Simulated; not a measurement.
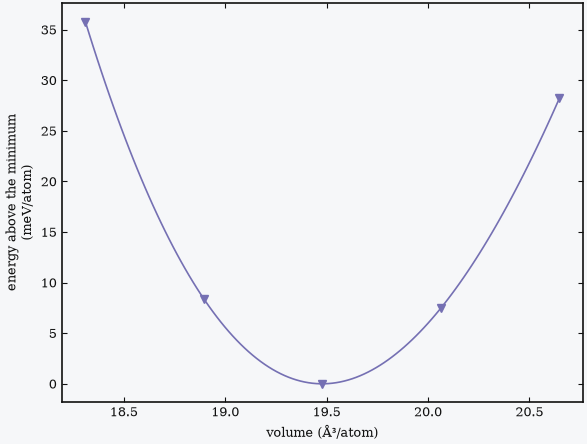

The figure shows the energy above the minimum against volume for TeRh, space group P6_3/mmc (No. 194).

Starting cell:
```cif
data_structure
_symmetry_space_group_name_H-M 'P 1'
_symmetry_Int_Tables_number 1
_cell_length_a 4.0069
_cell_length_b 4.0069
_cell_length_c 5.6037
_cell_angle_alpha 90.000
_cell_angle_beta 90.000
_cell_angle_gamma 120.000
_cell_volume 77.92
loop_
_atom_site_label
_atom_site_type_symbol
_atom_site_fract_x
_atom_site_fract_y
_atom_site_fract_z
_atom_site_occupancy
Te1 Te 0.33333 0.66667 0.25000 1
Te2 Te 0.66667 0.33333 0.75000 1
Rh1 Rh 0.00000 0.00000 0.00000 1
Rh2 Rh 0.00000 0.00000 0.50000 1
```

How it was computed, with an electronic-structure code: third-order Birch-Murnaghan fit to density functional energies at scaled volumes of the given relaxed cell, shape and atoms relaxed at each volume (as far as symmetry leaves them free); energies count from the fitted minimum; plane waves with PAW datasets, Γ-centred k mesh. Level: PBEsol, no spin polarisation.

wave cutoff 420 eV; k mesh 12×12×8; occupations Gaussian; smearing width 0.1 eV.

From this curve and the settings, what does the calculation give for the pressure at the same points?

The pressure falls from 10.50 GPa at volume 18.310 Å³/atom to −7.25 GPa at 20.648 Å³/atom, and changes sign near 19.48 Å³/atom.

```tsv
volume (Å³/atom)	pressure (GPa)
18.310	10.50
18.895	4.78
19.479	0.03
20.063	-3.94
20.648	-7.25
```

Wall-clock times with 4 atoms in the input, where recorded: PBEsol fixed-volume relaxation (4 runs), 31 to 44 s each; PBEsol cell relaxation, 80 s. They ran on one thread of Arm Neoverse V1. Launch command: `dft run input.yaml --threads 1 --pin off --max-ram 2560MiB --backend cpu --events-out ev --progress --plain --runs-dir out`. The times give a sense of scale, and aren't a controlled comparison. The hosts were shared, so the times are rough. The program was a development build.
